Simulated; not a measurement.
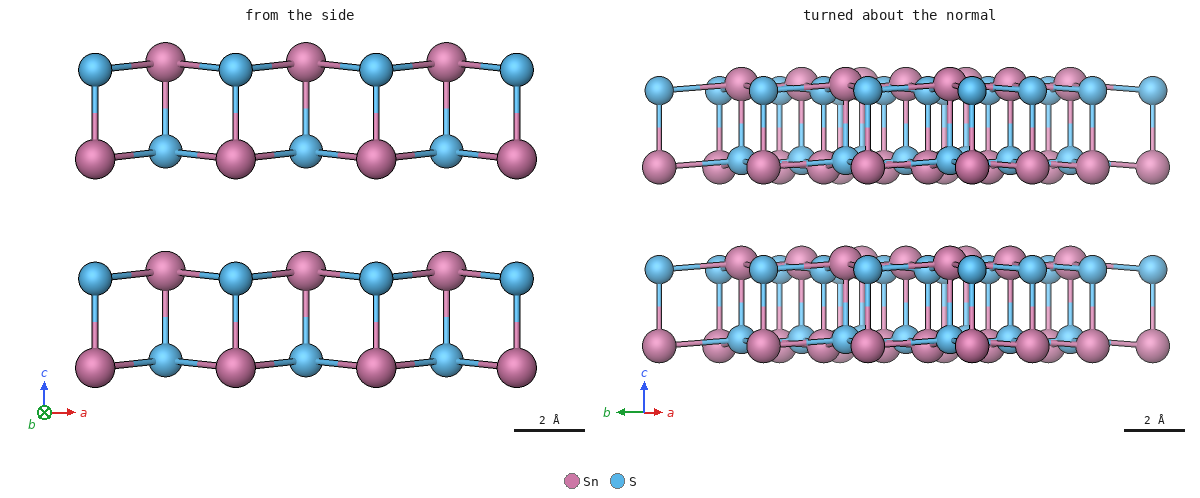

A ball-and-stick picture of a periodic slab, seen from the side and turned about the normal. The surface normal points up in side views; the vacuum is left out. 3×3 cells are drawn in the plane, with atoms at the edges repeated.

The cell holds 4 Sn, 4 S. The slab was cut from bulk SnS (Fm-3m).

Which atoms form the outer planes?

Answer. The top face ends in S and Sn, the bottom face in S and Sn. The two faces are alike.

Read the thickness off the scale bar.

Answer. About 9 Å from the lowest to the highest atom.

What layers make up the slab, from top to bottom?

Answer. Four planes: SnS / SnS / SnS / SnS.

What facet is shown?

Answer. (1 0 0).

Method: DFT PBEsol, scalar-relativistic, plane waves, PAW; an energy cutoff of 420 eV, k-grid 7×7×1, Gaussian smearing of 0.05 eV, no spin polarisation.

Give the band edges against the vacuum level at the top face.

Answer. The valence edge lies 4.39 eV below it (ionisation potential) and the conduction edge 3.44 eV (electron affinity). These are Kohn-Sham band edges, only estimates of the true removal and addition energies, and on cut faces they can belong to dangling-bond states in place of the bulk bands.

The model was built from a structure as deposited in the Crystallography Open Database, from which, or from its relaxed cell, a slab was cut. The atoms were relaxed in a fixed cell with DFT PBEsol, scalar-relativistic, plane waves, PAW.

Run time: the PBEsol relaxation behind this (8 atoms in its input) needed 1.8 min on one thread (processor not recorded). Launch command: `dft run input.yaml --threads 1 --pin off --max-ram 3072MiB --backend cpu --events-out ev --progress --plain --runs-dir out`. The program was a development build.
